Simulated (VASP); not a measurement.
# Run report: TiSe2, core levels calculation (part 1 of 2)

- system: TiSe2 (12 atoms in the cell)
- method: Kohn-Sham DFT of a periodic cell, PBEsol, VASP PAW PBE potentials, minimal, no spin polarisation (VASP 6.6.1)

The structure derives from an entry of the Crystallography Open Database.

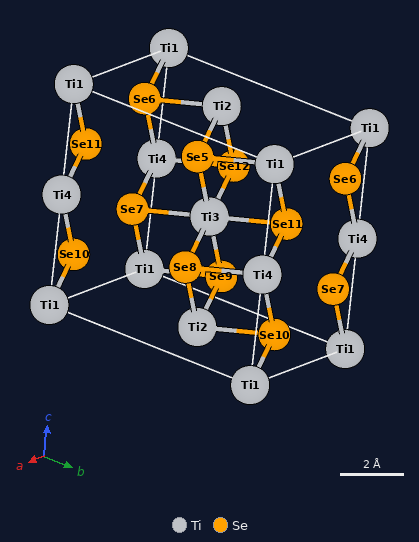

The input geometry (ball-and-stick view of the reduced cell, seen slightly off an axis; atoms are numbered from 1 in the order of the input). An atom can appear more than once, as a periodic image.

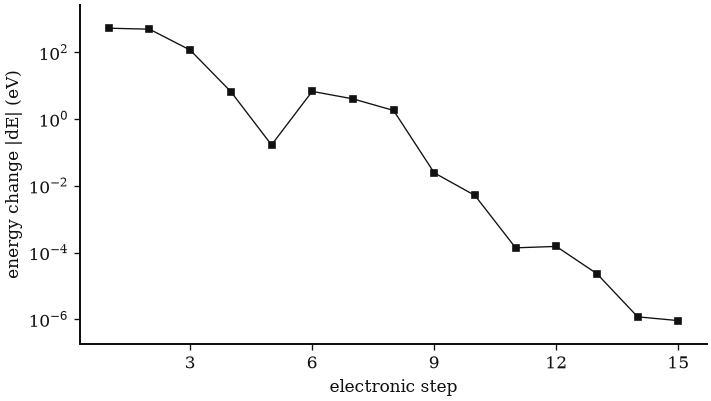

Convergence of the self-consistent field: energy change |dE| against the electronic step. It takes 15 electronic steps. The density is held fixed in the first few steps, and dE rises again when its update begins.

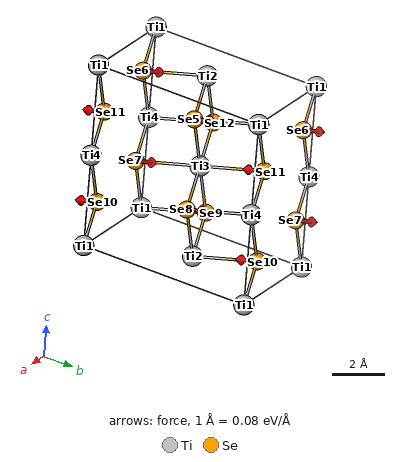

Forces on the atoms as red arrows (ball-and-stick view of the reduced cell, seen slightly off an axis; atoms are numbered from 1 in the order of the input). The largest act on all 8 Se atoms (0.10 eV/Å). The geometry is not a stationary point of this energy.

These pictures come from the run below.

## INCAR
```
PREC = Accurate
ENCUT = 500
EDIFF = 1E-6
ISMEAR = 1
SIGMA = 0.1
LREAL = F
LASPH = T
NELM = 60
ALGO = Normal
ISIF = 2
LWAVE = F
LCHARG = F
GGA = PS
ICORELEVEL = 1
KPAR = 4
```

## KPOINTS
```
Automatic mesh
0
Gamma
  9 9 9
```

## POSCAR
```
TiSe2
1.0
   -5.3040000000      3.0622658280      6.0040000000
    5.3040000000     -3.0622658280      6.0040000000
    1.7680000000      3.0622658280     -6.0040000000
Ti Se
4 8
Direct
    0.0000000000      0.0000000000      0.0000000000
    0.5000000000      0.5000000000      0.0000000000
    0.5000000000      0.0000000000      0.5000000000
    0.0000000000      0.5000000000      0.5000000000
    0.4609333333      0.2942666666      0.5000000000
    0.9609333333      0.7942666666      0.5000000000
    0.9609333334      0.2942666666      0.0000000000
    0.4609333333      0.7942666667      0.0000000000
    0.5390666666      0.7057333334      0.5000000000
    0.0390666667      0.2057333333      0.5000000000
    0.0390666666      0.7057333334      0.0000000000
    0.5390666666      0.2057333334      0.0000000000
```

Run as:
```bash
cat potpaw_PBE.64/Ti/POTCAR potpaw_PBE.64/Se/POTCAR > POTCAR
mpirun -np 4 vasp_std > vasp.out
```

## OSZICAR
```
N       E                     dE             d eps       ncg     rms          rms(c)
DAV:   1     0.530409827333E+03    0.53041E+03   -0.23154E+04 15990   0.138E+03
DAV:   2     0.342669275555E+02   -0.49614E+03   -0.48179E+03 16027   0.304E+02
DAV:   3    -0.831481603957E+02   -0.11742E+03   -0.11292E+03 23682   0.129E+02
DAV:   4    -0.898055025984E+02   -0.66573E+01   -0.65799E+01 19255   0.334E+01
DAV:   5    -0.899738771512E+02   -0.16837E+00   -0.16817E+00 19941   0.588E+00    0.302E+01
DAV:   6    -0.832022434184E+02    0.67716E+01   -0.13047E+02 21171   0.473E+01    0.176E+01
DAV:   7    -0.791594717588E+02    0.40428E+01   -0.87620E+01 22090   0.507E+01    0.131E+01
DAV:   8    -0.773443621061E+02    0.18151E+01   -0.11719E+01 20949   0.174E+01    0.180E+00
DAV:   9    -0.773199310593E+02    0.24431E-01   -0.27058E-01 20583   0.261E+00    0.946E-01
DAV:  10    -0.773147955879E+02    0.51355E-02   -0.41851E-02 21125   0.754E-01    0.308E-01
DAV:  11    -0.773146574823E+02    0.13811E-03   -0.30788E-03 19050   0.269E-01    0.113E-01
DAV:  12    -0.773145052482E+02    0.15223E-03   -0.48615E-04 21547   0.113E-01    0.498E-02
DAV:  13    -0.773144821936E+02    0.23055E-04   -0.11398E-04 22423   0.490E-02    0.306E-02
DAV:  14    -0.773144833725E+02   -0.11789E-05   -0.53284E-05 22176   0.307E-02    0.120E-02
DAV:  15    -0.773144824640E+02    0.90852E-06   -0.75852E-06 20014   0.128E-02
   1 F= -.77314482E+02 E0= -.77314185E+02  d E =-.890974E-03
```

## Parts of OUTCAR
```
PREC = Accurate
   ENCUT = 500
   EDIFF = 1E-6
   ISMEAR = 1
   LREAL = F
   LASPH = T
   NELM = 60
   ISIF = 2
   GGA = PS

 ion  position               nearest neighbor table
   1  0.000  0.000  0.000-   7 2.55  11 2.55   6 2.55   5 2.55  10 2.55   9 2.55
   2  0.500  0.500  0.000-  12 2.55   5 2.55   6 2.55  10 2.55   8 2.55   9 2.55
   3  0.500  0.000  0.500-   9 2.55   5 2.55   8 2.55  12 2.55   7 2.55  11 2.55
   4  0.000  0.500  0.500-   6 2.55   8 2.55  10 2.55  11 2.55   7 2.55  12 2.55
   5  0.461  0.294  0.500-   3 2.55   2 2.55   1 2.55
   6  0.961  0.794  0.500-   4 2.55   1 2.55   2 2.55
   7  0.961  0.294  0.000-   1 2.55   4 2.55   3 2.55
   8  0.461  0.794  0.000-   3 2.55   4 2.55   2 2.55
   9  0.539  0.706  0.500-   3 2.55   2 2.55   1 2.55
  10  0.039  0.206  0.500-   1 2.55   2 2.55   4 2.55
  11  0.039  0.706  0.000-   1 2.55   4 2.55   3 2.55
  12  0.539  0.206  0.000-   2 2.55   3 2.55   4 2.55

  LATTYP: Found a face centered orthorhombic cell.
 ALAT       =     7.0720000004
 B/A-ratio  =     1.6979638008
 C/A-ratio  =     1.7320508075

  Lattice vectors:

 A1 = (  -5.3040000000,   3.0622658280,  -6.0040000000)
 A2 = (  -3.5360000000,   6.1245316560,   0.0000000000)
 A3 = (   1.7680000000,   3.0622658280,  -6.0040000000)

Analysis of symmetry for initial positions (statically):
=====================================================================
 Subroutine PRICEL returns following result:

  LATTYP: Found a hexagonal cell.
 ALAT       =     3.5360000002
 C/A-ratio  =     1.6979638008

  Lattice vectors:

 A1 = (   1.7680000000,   3.0622658280,   0.0000000000)
 A2 = (   1.7680000000,  -3.0622658280,   0.0000000000)
 A3 = (  -0.0000000000,   0.0000000000,  -6.0040000000)

   4 primitive cells build up your supercell.

 Routine SETGRP: Setting up the symmetry group for a
 face centered orthorhombic supercell.

 Subroutine GETGRP returns: Found  4 space group operations
 (whereof  4 operations were pure point group operations)
 out of a pool of  8 trial point group operations.

The static configuration has the point symmetry C_2h.

Analysis of symmetry for dynamics (positions and initial velocities):
=====================================================================
 Subroutine PRICEL returns following result:

  LATTYP: Found a hexagonal cell.
 ALAT       =     3.5360000002
 C/A-ratio  =     1.6979638008

  Lattice vectors:

 A1 = (   1.7680000000,   3.0622658280,   0.0000000000)
 A2 = (   1.7680000000,  -3.0622658280,   0.0000000000)
 A3 = (  -0.0000000000,   0.0000000000,  -6.0040000000)

   4 primitive cells build up your supercell.

 Routine SETGRP: Setting up the symmetry group for a
 face centered orthorhombic supercell.

 Subroutine GETGRP returns: Found  4 space group operations
 (whereof  4 operations were pure point group operations)
 out of a pool of  8 trial point group operations.

The dynamic configuration has the point symmetry C_2h.

 Subroutine INISYM returns: Found  4 space group operations
 (whereof  4 operations are pure point group operations),
 and found     4 'primitive' translations

----------------------------------------------------------------------------------------

                                     Primitive cell

  volume of cell :      65.0123

  direct lattice vectors                    reciprocal lattice vectors
     1.768000000  3.062265828  0.000000000     0.282805430  0.163277791 -0.000000000
     1.768000000 -3.062265828  0.000000000     0.282805430 -0.163277791 -0.000000000
    -0.000000000  0.000000000 -6.004000000     0.000000000  0.000000000 -0.166555630

  length of vectors
     3.536000000  3.536000000  6.004000000     0.326555582  0.326555582  0.166555630

  position of ions in fractional coordinates (direct lattice)
     0.000000000  0.000000000  0.000000000
     0.333333333  0.666666666  0.744800000
     0.666666667  0.333333334  0.255200000

  ion indices of the primitive-cell ions
   primitive index   ion index
                 1           1
                 2           7
                 3          11

----------------------------------------------------------------------------------------

 KPOINTS: Automatic mesh

Automatic generation of k-mesh.
 Grid dimensions read from file:
 generate k-points for:    9    9    9

 Generating k-lattice:

  Cartesian coordinates                     Fractional coordinates (reciprocal lattice)
     0.000000000  0.018141977  0.009253091     0.111111111  0.000000000  0.000000000
     0.015711413  0.009070988  0.009253091    -0.000000000  0.111111111  0.000000000
     0.015711413  0.027212965  0.000000000    -0.000000000  0.000000000  0.111111111

  Length of vectors
     0.020365437  0.020365437  0.031422826

  Shift w.r.t. Gamma in fractional coordinates (k-lattice)
     0.000000000  0.000000000  0.000000000

 Subroutine IBZKPT returns following result:
 ===========================================

 Found    205 irreducible k-points:

 Following reciprocal coordinates:
            Coordinates               Weight
  0.000000  0.000000  0.000000      1.000000
  0.111111 -0.000000  0.000000      4.000000
  0.000000  0.111111 -0.111111      4.000000
  0.222222 -0.000000  0.000000      4.000000
  0.000000  0.222222 -0.222222      4.000000
  0.333333 -0.000000  0.000000      4.000000
 -0.000000  0.333333 -0.333333      4.000000
  0.444444 -0.000000  0.000000      4.000000
  0.000000  0.444444 -0.444444      4.000000
  0.111111  0.111111  0.000000      4.000000
  0.222222  0.111111  0.000000      4.000000
  0.111111  0.222222 -0.333333      4.000000
  0.333333  0.111111  0.000000      4.000000
  0.111111  0.333333 -0.444444      4.000000
  0.444444  0.111111  0.000000      4.000000
  0.111111  0.444444  0.444444      4.000000
 -0.444444  0.111111  0.000000      4.000000
  0.111111 -0.444444  0.333333      4.000000
 -0.333333  0.111111 -0.000000      4.000000
  0.111111 -0.333333  0.222222      4.000000
 -0.222222  0.111111  0.000000      4.000000
  0.111111 -0.222222  0.111111      4.000000
 -0.111111  0.111111  0.000000      2.000000
  0.222222  0.222222  0.000000      4.000000
 [... further k-points ...]
   k-points           NKPTS =    205   k-points in BZ     NKDIM =    205   number of bands    NBANDS=     39
   number of dos      NEDOS =    301   number of ions     NIONS =     12
   total plane-waves  NPLWV = 221184
   dimension x,y,z NGX =    64 NGY =   64 NGZ =   54
   dimension x,y,z NGXF=   128 NGYF=  128 NGZF=  108
   ions per type =               4   8
   NGX,Y,Z   is equivalent  to a cutoff of  12.41, 12.41, 12.88 a.u.
   NGXF,Y,Z  is equivalent  to a cutoff of  24.81, 24.81, 25.77 a.u.
 SYSTEM =  unknown system
   PREC   = accura    normal or accurate (medium, high low for compatibility)
   ISTART =      0    job   : 0-new  1-cont  2-samecut
   ICHARG =      2    charge: 1-file 2-atom 10-const
   ISPIN  =      1    spin polarized calculation?
   LNONCOLLINEAR =      F non collinear calculations
   LSORBIT =      F    spin-orbit coupling
   LASPH  =      T    aspherical Exc in radial PAW
   ENCUT  =  500.0 eV  36.75 Ry    6.06 a.u.  15.64 15.64 12.70*2*pi/ulx,y,z
   NELM   =     60;   NELMIN=  2; NELMDL= -5     # of ELM steps
   EDIFF  = 0.1E-05   stopping-criterion for ELM
   LREAL  =      F    real-space projection
   EDIFFG = 0.1E-04   stopping-criterion for IOM
   NSW    =      0    number of steps for IOM
   IBRION =     -1    ionic relax: 0-MD 1-quasi-New 2-CG
   NFREE  =      0    steps in history (QN), initial steepest desc. (CG)
   ISIF   =      2    stress and relaxation
   ISYM   =      2    0-nonsym 1-usesym 2-fastsym
   POTIM  = 0.5000    time-step for ionic-motion
   TEBEG  =    0.0;   TEEND  =   0.0 temperature during run
   PSTRESS=    0.0 pullay stress
   NELECT =      64.0000    total number of electrons
   NUPDOWN=      -1.0000    fix difference up-down
   EMIN   =  10.00;   EMAX   =-10.00  energy-range for DOS
   EFERMI =   0.00;   METHOD = LEGACY
   ISMEAR =     1;   SIGMA  =   0.10  broadening in eV -4-tet -1-fermi 0-gaus
   EFERMI_NEDOS =   21; number of points for ismear=-14 and -15
   IALGO  =     38    algorithm
   IMIX   =      4    mixing-type and parameters
     AMIX     =   0.40;   BMIX     =  1.00
     AMIX_MAG =   1.60;   BMIX_MAG =  1.00
  volume/ion in A,a.u.               =      21.67       146.24
  Fermi-wavevector in a.u.,A,eV,Ry     =   1.025926  1.938720 14.320472  1.052525
  Thomas-Fermi vector in A             =   2.159792
   LORBIT       =      0    0 simple, 1 ext, 2 COOP (PROOUT), +10 PAW based schemes
   GGA     = PS    functional components
   LHFCALC =     F    Hartree Fock is set to
   AEXX    =    0.0000 exact exchange contribution
   IVDW    =     0    specifies the selected vdW correction
   LEPSILON=     F    determine dielectric tensor
   LRPA    =     F    only Hartree local field effects (RPA)
 non-spin polarized calculation
 Methfessel and Paxton  Order N= 1 SIGMA  =   0.10
  energy-cutoff  :      500.00
  volume of cell :      260.05
 maximum number of plane-waves:      6623
   NGX = 31   NGY = 31   NGZ = 25

 number of electron      63.9999999 magnetization

 Free energy of the ion-electron system (eV)
  ---------------------------------------------------
  ext. energy  EPLUGINS =         0.00000000
  ---------------------------------------------------
  free energy    TOTEN  =       -77.31448246 eV

  energy without entropy =      -77.31359149  energy(sigma->0) =      -77.31418547

 the core state eigenenergies are
   1-  1s  -4861.6049  2s   -529.8633  2p   -437.1992  3s    -54.4783  3p    -30.6892

   2-  1s  -4861.6049  2s   -529.8633  2p   -437.1992  3s    -54.4783  3p    -30.6892

   3-  1s  -4861.6049  2s   -529.8633  2p   -437.1992  3s    -54.4783  3p    -30.6892

   4-  1s  -4861.6049  2s   -529.8633  2p   -437.1992  3s    -54.4783  3p    -30.6892
```

Timing: the VASP run behind this (12 atoms in its input) took 9.8 min of wall time on 4 MPI ranks of Intel Xeon Platinum 8488C (Sapphire Rapids). The host was shared, so the time is rough.
